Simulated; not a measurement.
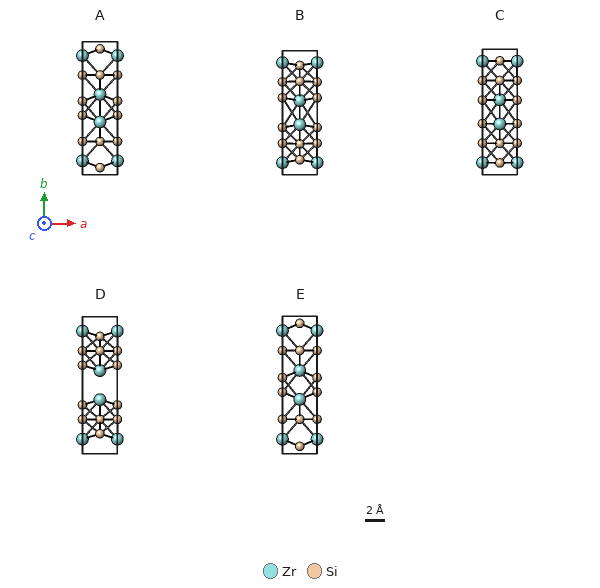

5 geometries from one relaxation of solid ZrSi₂ (set up in Cmcm), in shuffled order. The picture is a ball-and-stick view of the conventional cell (2 times the calculation's cell), seen along the c axis. Lengths and directions refer to the drawn axes.

The start goes back to a measured structure.

Method: DFT, PAW plane waves, r2SCAN. Set-up: plane-wave cutoff 500 eV; k-point mesh 6 × 6 × 5; occupations fermi dirac; smearing width 0.1 eV; no spin polarisation; cell and atoms relaxed; force threshold 0.03 eV/Å; at most 40 steps.

Put them in the order of the run, from the start to the converged end.

Answer. D, B, C, A, E. They are steps 0, 2, 4, 7, 12, at +4.982 eV per cell of the calculation, +3.502 eV per cell of the calculation, +1.884 eV per cell of the calculation, +0.134 eV per cell of the calculation relative to the last. The largest moves relative to the cell, 1.35 Å, are those of Si atoms. Largest moves by element: Si 1.35 Å, Zr 0.01 Å. Cell: a 3.704 → 3.666 Å (−1.0 %), b 14.545 → 14.590 Å (+0.3 %), c 3.654 → 3.626 Å (−0.8 %). Volume −1.5 %. Some distances before and after: Si–Si 4.597 → 2.378 Å, Si–Zr 4.094 → 2.943 Å, Si–Si 2.381 → 3.399 Å, Si–Si 2.400 → 3.415 Å. New near contacts form: Si–Si (4.60 → 2.38 Å), Si–Zr (4.09 → 2.94 Å). Among the angles between lasting bonds that change: Zr–Si–Zr 155.4° → 147.0°, Zr–Si–Zr 88.1° → 85.9°. The space group stays Cmcm (No. 63). Over 11 accepted moves (12 points after the start) the energy falls by 4.982 eV per cell of the calculation. With the target pressure of 5 GPa, the enthalpy E + pV changes by −5.027 eV per cell of the calculation. Largest force component: 2.8 eV/Å at the start, 0.0027 eV/Å at the end. Pressure: 12.32 GPa at the start and 5.00 GPa at the end. At 1 point the geometry stayed and the basis and grid were re-selected for the new cell (energy shift of 0.4 meV per cell of the calculation at most each time). The run took roughly 6 core-minutes on a shared host.
